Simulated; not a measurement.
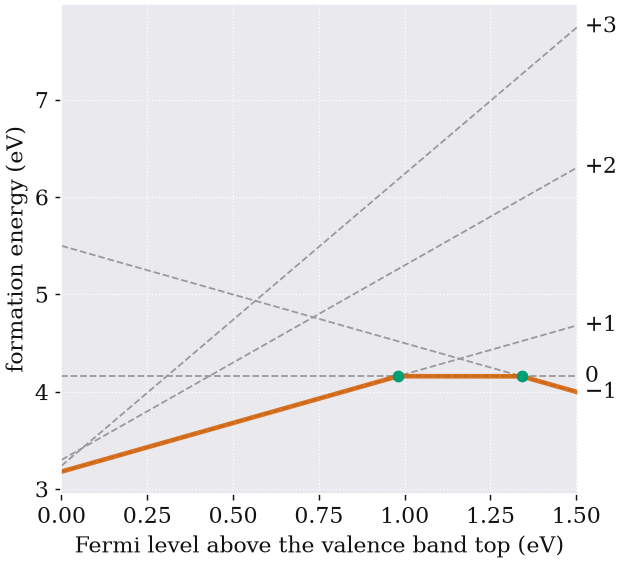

The plot gives the computed formation energy of each charge state against the Fermi level for vacancy (removed As) in AlAs. The thick line follows the lowest charge state; the axis spans the host's computed gap.

Cell as given: a = 4.050 Å, b = 4.050 Å, c = 4.050 Å, α = 60.00°, β = 60.00°, γ = 60.00°; 2 atoms.

Method: charge states of a point defect in a periodic supercell, each relaxed, energies over the elements' standard states with the Fermi level at the host's valence band top, point-charge and potential alignment terms added, no band filling term, levels over that top; plane waves with PAW datasets; energies extrapolated to zero smearing. Level: PBE, allowed.

host atoms in supercell 32; wave cutoff 420 eV; k mesh 2×2×2; occupations Gaussian; smearing width 0.01 eV; k shift (0.5, 0.5, 0.5) (mesh steps); start displacement 0 Å; defect kind vacancy; removed element As; defect place (0.75, 0.75, 0.75) (fraction of the host cell vector); host gap 1.504 eV; static dielectric xx yy zz (11.56, 11.56, 11.56).

Q: At which Fermi levels does the stable charge change?

A: The stable charge changes at 0.98 eV (+1/0) and 1.34 eV (0/−1) above the valence band top.

Q: Which charge is stable in p-type, intrinsic and n-type conditions?

A: Of the charges run, the lowest is +1 at the valence band top, +1 at mid-gap and −1 at the conduction band bottom, 1.50 eV higher.

Q: What is the formation energy at mid-gap?

A: With the Fermi level at mid-gap the formation energy is 3.9 eV against the elements' standard states.

Limits of the calculation: a crossing between the sampled k points may be missed; charged cell in a neutralising background; coarse k mesh; fractional moment from partly filled bands; moments loosely converged; narrow smearing for a metal; potential alignment in doubt; small supercell; symmetry that the supercell leaves at the site kept.

Wall-clock times: PBE single point (32 atoms), 13 s on 4 threads of Arm Neoverse V1; PBE relaxation (5 runs, 31 atoms), 40 s to 6.5 min each on 4 threads (processor not recorded). Launch command: `dft run input.yaml --threads 4 --pin off --max-ram 6144MiB --backend cpu --events-out ev --progress --plain --runs-dir out`. The times give a sense of scale, and aren't a controlled comparison. Some machines were shared, and the program was a development build.
